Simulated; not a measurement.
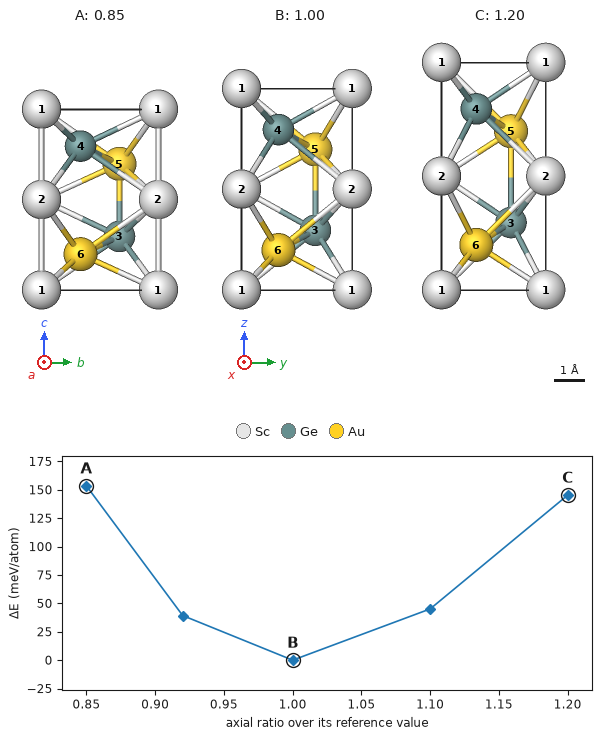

Solid ScGeAu (P6_3mc): the ratio of the cell's length along z to its lengths across, counted as 1 for the reference, is changed at fixed volume (a c/a path), with the atoms kept at their fractional coordinates. x, y and z are the Cartesian axes of the input. The lettered frames are marked on the plot. The picture is a ball-and-stick view of the cell of the calculation, seen along the a axis.

Theory: DFT PBEsol, scalar-relativistic, plane waves, PAW. Settings: plane-wave cutoff 420 eV; k-point mesh 15 × 15 × 8; occupations gaussian; smearing width 0.15 eV; no spin polarisation. Energies (free energies at the smearing named) are counted from the relaxed crystal.

**What does the scan show?**

Of the computed points the lowest is at the relative ratio 1.00, 0.0 meV/atom. The distortion keeps the space group P6_3mc. At the relative ratio 1.20 the cell of the drawing goes a 4.310 → 4.056 Å, b 4.310 → 4.056 Å, c 6.787 → 7.664 Å.

Time and hardware: 5 of the runs behind this (PBEsol single point; inputs of 6 atoms) took 68 to 77 s of wall time each (median 73 s), on one thread of Arm Neoverse V1. The hosts were shared, and the program was a development build.
